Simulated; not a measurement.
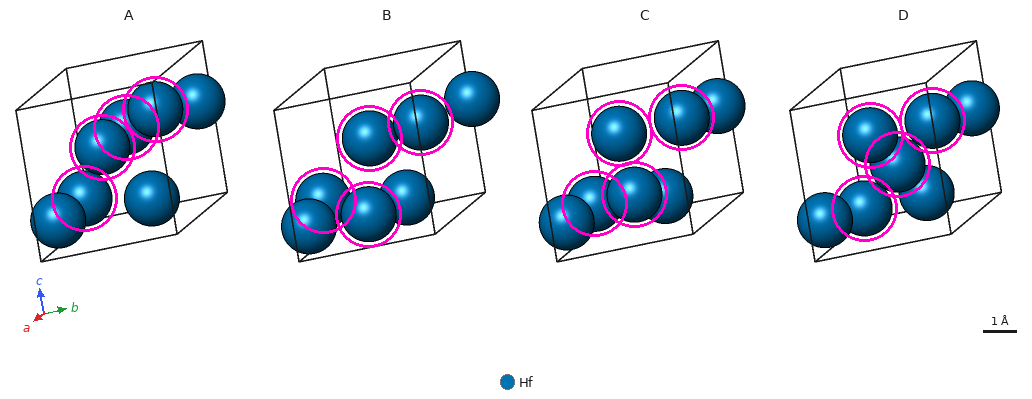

4 geometries from a converged minimum-energy path of a defect cell of composition Hf with a Hf vacancy (7 atoms in the cell), shuffled. A spheres-only model of the reduced simulation cell (origin moved), seen slightly off an axis. The atoms that move most are ringed. Lengths and directions refer to the drawn axes.

Computed with an electronic-structure code, DFT, PAW plane waves, PBE. Settings: plane-wave cutoff 420 eV; k-point mesh 3 × 3 × 3; Fermi-Dirac smearing 0.05 eV; 3 movable images; climbing image; force threshold 0.05 eV/Å; iteration limit 40.

### One of them is the converged climbing image. Which?

D. In order along the path, whose images run from 0 to 4: A (image 0, 0.000 eV), D (image 2, +0.126 eV), C (image 3, +0.059 eV), B (image 4, 0.000 eV). A Hf atom travels furthest, 2.85 Å from end to end, along [1 0 −1], on a path that bends up to 0.22 Å away from the straight line. At the highest image its nearest neighbour (Hf) is 2.88 Å away, against 3.04 Å at the start, and the surrounding atoms stand up to 0.58 Å off the mean of their end positions.

Limits of the set-up: the periodic images lie only 6.4 Å apart, so the values are limited by the cell's size.

Cost: 8.8 min on 4 threads of Arm Neoverse V2, on a shared host, peak memory 1.5 GiB.
